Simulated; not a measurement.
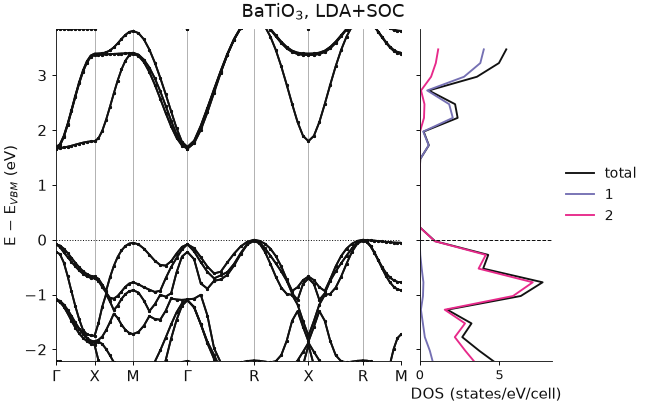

Band structure and density of states. Energies are counted from the top of the valence band. The path runs straight from each named point to the next. The partial curves are projected on Löwdin-orthogonalised atomic shells.

The material is BaTiO₃, space group Pm-3m, 5 atoms in the cell, a database entry, rescaled; a = 4.03 Å, b = 4.03 Å, c = 4.03 Å, α = 90.00°, β = 90.00°, γ = 90.00°.

Method: DFT with LDA, PAW plane waves, spin-orbit coupling, 6×6×6 k mesh, 420 eV cutoff, Fermi-Dirac smearing of 0.1 eV.

**Assign each number in the legend. The candidates: O, Ti.**

1 is Ti; 2 is O.

**Read off the fundamental gap and say whether it is direct.**

The bands leave a gap. The gap along this path is 1.66 eV and indirect, from the valence-band top at R to the conduction-band bottom at Γ; the smallest direct gap is 1.75 eV, at Γ.

Some starting moments didn't survive the run. The cell is at −12 GPa in this functional.

Cost: the run behind this (5 atoms in its input) took 2.3 min (wall time) on 2 threads of Arm Neoverse N1, with a peak memory of 0.7 GiB. The host was shared with other jobs. The program was a development build.
